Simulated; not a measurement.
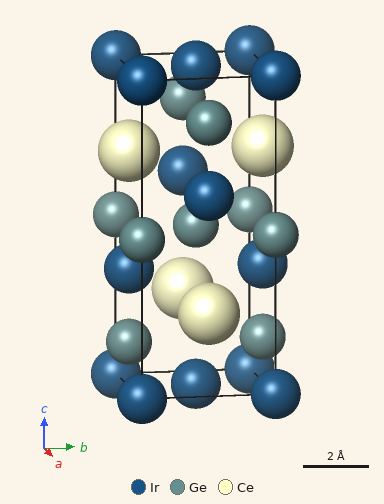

Shown here is a spheres-only view of the crystal, taken slightly off an axis. Lines trace the edges of the conventional unit cell.

Size of the cell: a = 4.20 Å, b = 4.20 Å, c = 10.00 Å, α = 90.00°, β = 90.00°, γ = 90.00°.

> What composition does the cell have?

CeGe2Ir2. The cell holds 2 Ce, 4 Ge, 4 Ir, counting shared atoms by their share.

> Identify the space group.

P4/nmm (No. 129), with Ir on 2a, Ge on 2c, Ce on 2c, Ge on 2b and Ir on 2c.

The picture shows a structure as deposited in the Crystallography Open Database, scaled to 97.5 % of the listed volume; the geometry isn't optimised. An electronic-structure calculation with the program was run on it.

At this level of theory the cell isn't at rest (compressed, at 8 GPa and force components up to 2.1 eV/Å), so its distances can differ from those at equilibrium, the more so the softer the solid.

Time and hardware: the run behind this (10 atoms in its input) needed 2 min (wall time) on one thread (processor not recorded). The program was a development build.
